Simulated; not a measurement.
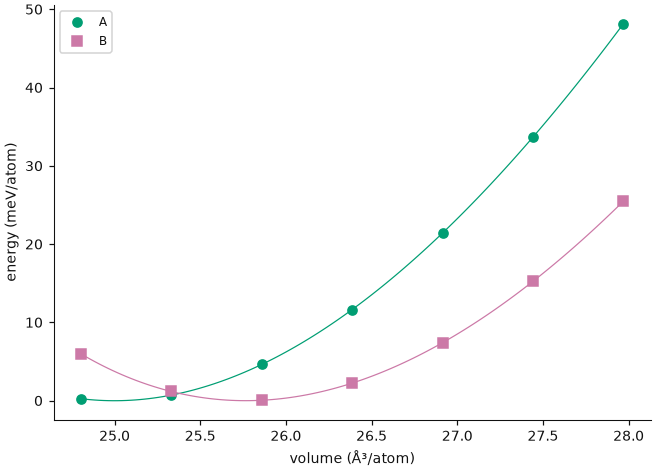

The figure compares two calculations of the energy against volume, each curve from its own zero. The first is for MgTe, space group P6_3/mmc (No. 194).

The cell holds 4 atoms.

How it was computed, with an electronic-structure code: all-electron LAPW DFT, no spin polarisation; energies at scaled volumes of the given cell, shape and fractions fixed, counted from the fit's minimum, third-order Birch-Murnaghan fit. Level: PBEsol.

k mesh 7×7×4; occupations Fermi–Dirac; smearing width 0.05 eV; potentials all electron LAPW, scalar relativistic; program settings basis error eV/atom 0.002.

In the second, the level changes from PBEsol to LDA.

### Which of A and B is the second calculation, and what did the change do?

A. The equilibrium volume falls from 25.77 to 25.00 Å³/atom (−3.0 %) and the bulk modulus rises from 50.0 to 53.3 GPa (+6.6 %).

For both, limits of the calculation: shape and atomic fractions are frozen while scaling, which makes layered, chain and framework solids too stiff.

V0 and the bulk modulus come from third-order Birch–Murnaghan fits.

Wall times with 4 atoms in the input: PBEsol equation of state, 39 s; LDA equation of state, 41 s. They ran on 2 threads of AMD EPYC 7R43 (Zen 3). Each time covers all that its run computed. The hosts were shared with other jobs. The program was a development build.
